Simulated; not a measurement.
# Zn2SeS: one change and its effect

System: Zn2SeS (R3m, 12 atoms in the cell).
Method of run 1: DFT PBEsol, scalar-relativistic, plane waves, PAW, no spin polarisation.

The structure derives from a Materials Project entry. Text and figures count atoms from 1; the logs count them from 0 in places.

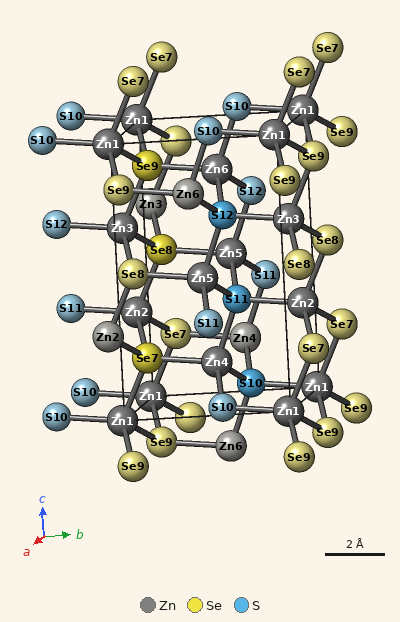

Fig. 1: The input geometry (ball-and-stick view of the cell of the calculation, seen slightly off an axis; neighbours outside the cell are drawn fainter; atoms are numbered from 1 in the order of the input). An atom can appear more than once, as a periodic image. Near neighbours in the periodic cell (some may lie outside the picture): Zn has 1 S at 2.32 Å and 3 Se at 2.41 Å; Zn has 3 S at 2.35 Å and 1 Se at 2.44 Å; Se has 4 Zn at 2.41 to 2.44 Å; S has 4 Zn at 2.32 to 2.35 Å.

Input file, run 1:
```yaml
crystal:
  lattice:
    - [1.9419996877, -3.3636421273, 0.0]
    - [1.9419996877, -1.1212140424, -6.3505966865]
    - [9.7099984383, 3.3636421273, 0.0]
  atoms:
    - { symbol: Zn, position: [0.0052162788, 0.9882633728, 0.0013040697] }
    - { symbol: Zn, position: [0.3385496121, 0.9882633728, 0.334637403] }
    - { symbol: Zn, position: [0.6718829454, 0.9882633728, 0.6679707364] }
    - { symbol: Zn, position: [0.6616983288, 0.5111787603, 0.1654245822] }
    - { symbol: Zn, position: [0.9950316621, 0.5111787603, 0.4987579155] }
    - { symbol: Zn, position: [0.3283649954, 0.5111787603, 0.8320912489] }
    - { symbol: Se, position: [0.8324675183, 0.1269480838, 0.2081168796] }
    - { symbol: Se, position: [0.1658008516, 0.1269480838, 0.5414502129] }
    - { symbol: Se, position: [0.499134185, 0.1269480838, 0.8747835462] }
    - { symbol: S, position: [0.1672832075, 0.6236127831, 0.0418208019] }
    - { symbol: S, position: [0.5006165408, 0.6236127831, 0.3751541352] }
    - { symbol: S, position: [0.8339498742, 0.6236127831, 0.7084874685] }
basis:
  ecutwfc: 420
kpoints:
  mp_grid: { grid: [7, 4, 3] }
hamiltonian:
  xc: pbesol
scf:
  occupations: { method: gaussian, width: 0.05 }
output:
  forces: true
  stress: true
  eigenvalues: true
```

Launched with:
```bash
dft run input.yaml --threads 2 --pin off --max-ram 5120MiB --backend cpu --events-out ev --progress --plain --runs-dir out
```

Hardware: 2 threads of AMD EPYC (Zen 3), 24 GiB of memory available, shared host.

Output, shortened to warnings, some set-up lines, iterations and results (run 1):
```
Warning: crystal.symmetry: narrowed to the stabiliser of the k-point mesh — unitary ops 6 → 3; excluded 3 operations that carry a point of the 7×4×3 mesh (shift [0, 0, 0]) off the mesh (the run samples exactly the mesh kpoints.mp_grid names, as under crystal.symmetry.detect: false, and its converged state has the mesh's symmetry, not the crystal's; ε∞, the Born charges and the force constants of …
Basis set: ecut = 420 eV, 4929 PW (Γ), exchange–correlation on 54×96×144 points (8 copies of the dense FFT grid, shifted against one another)
Symmetry: 3 space group operations
k-points: 43 of 84 (time reversal used)
Initial density: superposition of atomic densities (neutral atoms: chi_scale 0, normalization atom), corrected by the library's trained network
[...]
SCF iter   1: F=—  HF=-38621.558216 eV  |F-HF|=—  |Δ(HF+E_count)|=         —  Δρ=4.86e-3  dr2=6.73e-2  ethr=1.77e-3  ⟨swp⟩=7.7  Hψ=15403  notcnv=0  defer=27
SCF iter   2: F=—  HF=-38621.539335 eV  |F-HF|=—  |Δ(HF+E_count)|=   1.89e-2  Δρ=1.74e-3  dr2=1.37e-2  ethr=4.88e-5  ⟨swp⟩=2.0  Hψ=6376  notcnv=0  defer=167
SCF iter   3: F=—  HF=-38621.536798 eV  |F-HF|=—  |Δ(HF+E_count)|=   2.54e-3  Δρ=1.35e-3  dr2=3.35e-3  ethr=9.94e-6  ⟨swp⟩=2.0  Hψ=5520  notcnv=0  defer=71
SCF iter   4: F=—  HF=-38621.535695 eV  |F-HF|=—  |Δ(HF+E_count)|=   1.10e-3  Δρ=3.84e-4  dr2=4.25e-4  ethr=2.43e-6  ⟨swp⟩=2.0  Hψ=5252  notcnv=0  defer=71
SCF iter   5: F=—  HF=-38621.535853 eV  |F-HF|=—  |Δ(HF+E_count)|=   1.59e-4  Δρ=1.05e-4  dr2=3.75e-5  ethr=3.08e-7  ⟨swp⟩=2.5  Hψ=5515  notcnv=0  defer=71
SCF iter   6: F=—  HF=-38621.535796 eV  |F-HF|=—  |Δ(HF+E_count)|=   5.77e-5  Δρ=4.22e-5  dr2=3.99e-6  ethr=2.72e-8  ⟨swp⟩=2.0  Hψ=5593  notcnv=0  defer=71
SCF iter   7: F=—  HF=-38621.535801 eV  |F-HF|=—  |Δ(HF+E_count)|=   4.87e-6  Δρ=3.38e-5  dr2=1.72e-6  ethr=2.89e-9  ⟨swp⟩=2.0  Hψ=6224  notcnv=0  defer=71
SCF iter   8: F=—  HF=-38621.535800 eV  |F-HF|=—  |Δ(HF+E_count)|=   7.16e-7  Δρ=8.22e-6  dr2=1.31e-7  ethr=1.25e-9  ⟨swp⟩=2.0  Hψ=5321  notcnv=0  defer=71
SCF iter   9: F=-38621.535800 eV  HF=-38621.535800 eV  |F-HF|=1.18e-8  |Δ(HF+E_count)|=   2.62e-7  Δρ=2.89e-6  dr2=1.73e-8  ethr=7.25e-11  ⟨swp⟩=9.6  Hψ=15108  notcnv=0
SCF 1 converged in 9 iterations: F = -38621.535800 eV  dr2 = 1.73e-8
SCF converged after 9 iterations
Free energy (F): -38621.535800 eV
Harris-Foulkes:  -38621.535800 eV  (|F-HF|=1.18e-8)
Internal energy: -38621.535800 eV  (E = F + TS)
E sigma→0 (E₀):  -38621.535800 eV
Fermi energy:    7.394140 eV
--- Per-component energies (eV) ---
  E_band       = -1119.069998
  E_kinetic    = 1466.952256
  E_local      = -19851.542243  (includes V_loc(G=0)·N_el)
  E_nonlocal   = 1999.185089
  E_hartree    = 8938.405174
  E_xc         = -1413.836909
  E_vxc        = -873.428707  (∫ρ·V_xc dr)
  E_paw        = -18101.061884  (= ΣΔE_a)
  E_vpaw       = -1737.056822  (= ΣTr[D̂ρ^β])
  E_aug_tail   = -0.003832  (compensation charges beyond the density's cutoff)
  E_ewald      = -11667.628780
  E_core_change = 7.995329  (= ΣΔE_core)
  E_smearing   = -0.000000  (= −TS)
  E_closure    = -0.000000  (closes the sum)
  Σ components = -38621.535800   (vs F -38621.535800, Δ=0.00e0)
--- Forces (eV/Å), atoms counted from 1 ---
  atom   1  Zn     0.00015571     0.00019269     0.00229459
  atom   2  Zn     0.00015571     0.00019269     0.00229459
  atom   3  Zn     0.00015571     0.00019269     0.00229459
  atom   4  Zn    -0.00000551     0.00013750    -0.00302237
  atom   5  Zn    -0.00000551     0.00013750    -0.00302237
  atom   6  Zn    -0.00000551     0.00013750    -0.00302237
  atom   7  Se    -0.00012877    -0.00016878    -0.00193006
  atom   8  Se    -0.00012877    -0.00016878    -0.00193006
  atom   9  Se    -0.00012877    -0.00016878    -0.00193006
  atom  10  S     -0.00002195    -0.00016081     0.00265246
  atom  11  S     -0.00002195    -0.00016081     0.00265246
  atom  12  S     -0.00002195    -0.00016081     0.00265246
  max |Σ_I F_I| component: 1.62e-5 eV/Å
--- Stress (GPa, compression-positive) ---
        0.009575      -0.005741      -0.001738
       -0.005741       0.016755       0.000095
       -0.001738       0.000095       0.010746
  P = ⅓ Tr σ = 0.0124 GPa (0.124 kbar)
```

The input of run 2 differs as follows (lines with − go, lines with + come):
```diff
-  mp_grid: { grid: [7, 4, 3] }
+  mp_grid: { grid: [10, 6, 4] }
```

Predict how the results change.

The free energy of run 2 is 0.23 meV per atom lower, which measures how much it depends on this numerical setting. The number of SCF iterations is the same. The irreducible k-points go from 43 to 124. On the same kind of shared host run 2 took about 2.8 times as long.

Output, shortened to warnings, some set-up lines, iterations and results (run 2):
```
Warning: crystal.symmetry: narrowed to the stabiliser of the k-point mesh — unitary ops 6 → 3; excluded 3 operations that carry a point of the 10×6×4 mesh (shift [0, 0, 0]) off the mesh (the run samples exactly the mesh kpoints.mp_grid names, as under crystal.symmetry.detect: false, and its converged state has the mesh's symmetry, not the crystal's; ε∞, the Born charges and the force constants of …
Basis set: ecut = 420 eV, 4929 PW (Γ), exchange–correlation on 54×96×144 points (8 copies of the dense FFT grid, shifted against one another)
Symmetry: 3 space group operations
k-points: 124 of 240 (time reversal used)
Initial density: superposition of atomic densities (neutral atoms: chi_scale 0, normalization atom), corrected by the library's trained network
[...]
SCF iter   1: F=—  HF=-38621.561065 eV  |F-HF|=—  |Δ(HF+E_count)|=         —  Δρ=4.88e-3  dr2=6.79e-2  ethr=1.77e-3  ⟨swp⟩=7.8  Hψ=44959  notcnv=0  defer=80
SCF iter   2: F=—  HF=-38621.542144 eV  |F-HF|=—  |Δ(HF+E_count)|=   1.89e-2  Δρ=1.75e-3  dr2=1.38e-2  ethr=4.92e-5  ⟨swp⟩=2.0  Hψ=18487  notcnv=0  defer=468
SCF iter   3: F=—  HF=-38621.539590 eV  |F-HF|=—  |Δ(HF+E_count)|=   2.55e-3  Δρ=1.36e-3  dr2=3.37e-3  ethr=1.00e-5  ⟨swp⟩=2.0  Hψ=15975  notcnv=0  defer=183
SCF iter   4: F=—  HF=-38621.538484 eV  |F-HF|=—  |Δ(HF+E_count)|=   1.11e-3  Δρ=3.86e-4  dr2=4.29e-4  ethr=2.44e-6  ⟨swp⟩=2.0  Hψ=15216  notcnv=0  defer=183
SCF iter   5: F=—  HF=-38621.538645 eV  |F-HF|=—  |Δ(HF+E_count)|=   1.61e-4  Δρ=1.06e-4  dr2=3.83e-5  ethr=3.11e-7  ⟨swp⟩=2.5  Hψ=15938  notcnv=0  defer=183
SCF iter   6: F=—  HF=-38621.538587 eV  |F-HF|=—  |Δ(HF+E_count)|=   5.81e-5  Δρ=4.25e-5  dr2=4.07e-6  ethr=2.77e-8  ⟨swp⟩=2.0  Hψ=16472  notcnv=0  defer=183
SCF iter   7: F=—  HF=-38621.538592 eV  |F-HF|=—  |Δ(HF+E_count)|=   5.03e-6  Δρ=3.31e-5  dr2=1.66e-6  ethr=2.95e-9  ⟨swp⟩=2.0  Hψ=18021  notcnv=0  defer=183
SCF iter   8: F=—  HF=-38621.538591 eV  |F-HF|=—  |Δ(HF+E_count)|=   6.68e-7  Δρ=8.41e-6  dr2=1.36e-7  ethr=1.20e-9  ⟨swp⟩=2.0  Hψ=15417  notcnv=0  defer=183
SCF iter   9: F=-38621.538591 eV  HF=-38621.538591 eV  |F-HF|=9.91e-9  |Δ(HF+E_count)|=   2.63e-7  Δρ=2.93e-6  dr2=1.75e-8  ethr=7.25e-11  ⟨swp⟩=9.6  Hψ=43294  notcnv=0
SCF 1 converged in 9 iterations: F = -38621.538591 eV  dr2 = 1.75e-8
SCF converged after 9 iterations
Free energy (F): -38621.538591 eV
Harris-Foulkes:  -38621.538591 eV  (|F-HF|=9.91e-9)
Internal energy: -38621.538591 eV  (E = F + TS)
E sigma→0 (E₀):  -38621.538591 eV
Fermi energy:    7.393798 eV
--- Per-component energies (eV) ---
  E_band       = -1119.121657
  E_kinetic    = 1466.930703
  E_local      = -19851.471387  (includes V_loc(G=0)·N_el)
  E_nonlocal   = 1999.175256
  E_hartree    = 8938.344854
  E_xc         = -1413.837321
  E_vxc        = -873.428277  (∫ρ·V_xc dr)
  E_paw        = -18101.043412  (= ΣΔE_a)
  E_vpaw       = -1737.027685  (= ΣTr[D̂ρ^β])
  E_aug_tail   = -0.003832  (compensation charges beyond the density's cutoff)
  E_ewald      = -11667.628780
  E_core_change = 7.995329  (= ΣΔE_core)
  E_smearing   = -0.000000  (= −TS)
  E_closure    = -0.000000  (closes the sum)
  Σ components = -38621.538591   (vs F -38621.538591, Δ=0.00e0)
--- Forces (eV/Å), atoms counted from 1 ---
  atom   1  Zn     0.00000665     0.00001018     0.00220209
  atom   2  Zn     0.00000665     0.00001018     0.00220209
  atom   3  Zn     0.00000665     0.00001018     0.00220209
  atom   4  Zn    -0.00000020     0.00000621    -0.00341176
  atom   5  Zn    -0.00000020     0.00000621    -0.00341176
  atom   6  Zn    -0.00000020     0.00000621    -0.00341176
  atom   7  Se    -0.00000341    -0.00000717    -0.00157122
  atom   8  Se    -0.00000341    -0.00000717    -0.00157122
  atom   9  Se    -0.00000341    -0.00000717    -0.00157122
  atom  10  S     -0.00000287    -0.00000884     0.00277547
  atom  11  S     -0.00000287    -0.00000884     0.00277547
  atom  12  S     -0.00000287    -0.00000884     0.00277547
  max |Σ_I F_I| component: 1.63e-5 eV/Å
--- Stress (GPa, compression-positive) ---
        0.010656      -0.000408      -0.000109
       -0.000408       0.011094       0.000018
       -0.000109       0.000018       0.015282
  P = ⅓ Tr σ = 0.0123 GPa (0.123 kbar)
```

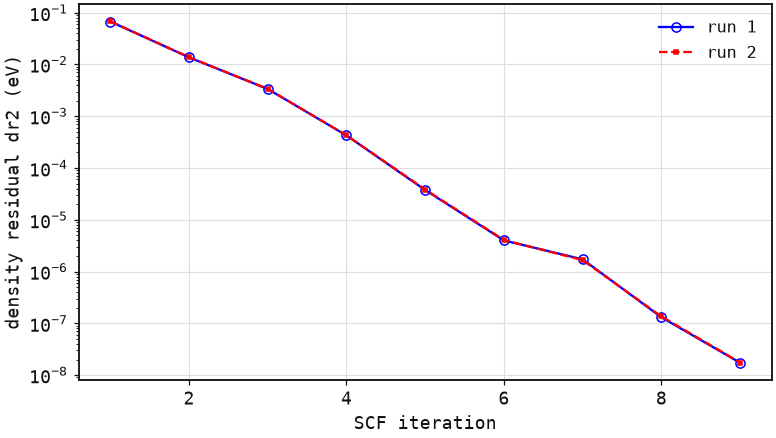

Fig. 2: Convergence of the two runs: density residual dr2 against the SCF iteration. Run 1 takes 9 iterations in all, and run 2 takes 9.

The two runs side by side:

| quantity | run 1 | run 2 |
| --- | --- | --- |
| outcome | converged | converged |
| free energy per atom (eV) | −3218.4613 | −3218.4615 |
| gap on the mesh (eV) | 1.43 | 1.43 |
| pressure (GPa) | 0.01 | 0.01 |
| largest force (eV/Å) | 0.003 | 0.003 |
| SCF iterations | 9 | 9 |
| irreducible k-points | 43 | 124 |
| plane waves at Γ | 4929 | 4929 |
| wall time (shared host) | 37 s | 1.7 min |

For both runs: Warnings: the k-point mesh lowers the symmetry that the run can use.
